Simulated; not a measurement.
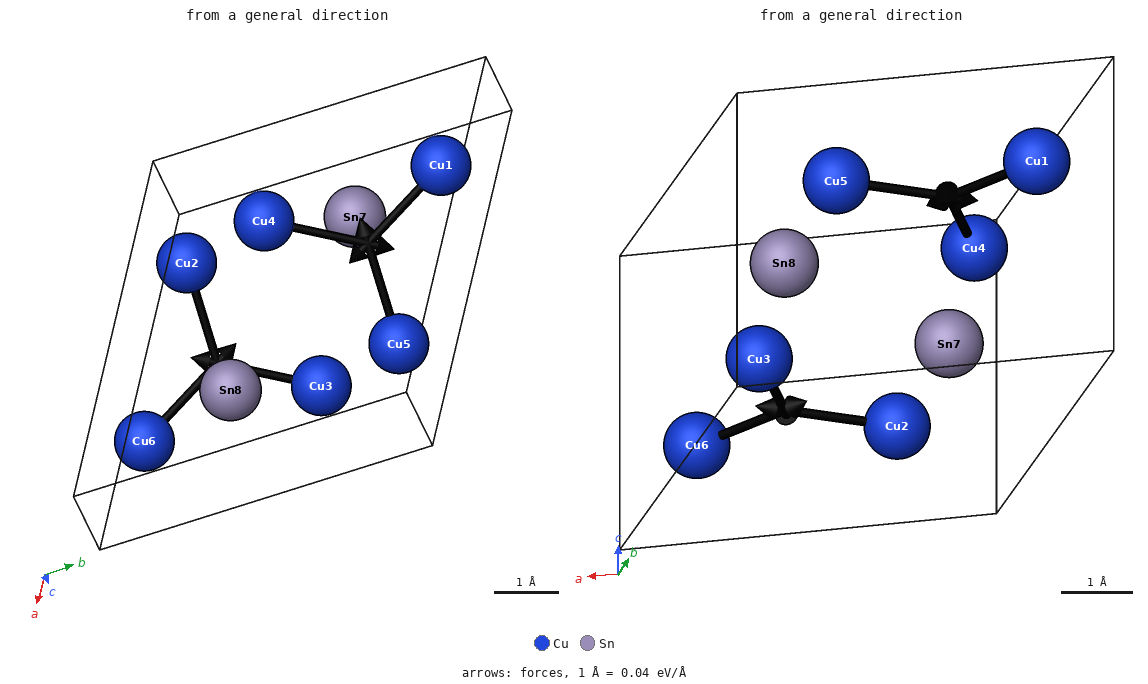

The structure above is drawn in spheres-only style and viewed from two general directions. One simulation cell is framed, with atoms on its boundary repeated. The arrows are the computed forces on the atoms.

System: Cu$_{3}$Sn. Computed with DFT PBEsol, scalar-relativistic, plane waves, PAW. Settings: E_cut = 420 eV, a 12×12×10 grid in reciprocal space, Gaussian smearing of 0.15 eV, no spin polarisation.

Are the forces small enough to call this converged?

Answer. No. The atoms still feel forces of up to about 0.067 eV/Å, above a usual threshold of 0.01 to 0.03 eV/Å.

The model was built from a structure listed in the Materials Project. The cell was then strained or its atoms displaced on purpose. An electronic-structure calculation with the program was run on it.

Timing: the PBEsol single point behind this (8 atoms in its input) needed 16 s of wall time on 2 threads of Intel Xeon 6975P-C (Granite Rapids), with a peak memory of 1.1 GiB. The host was shared with other jobs. The program was a development build.
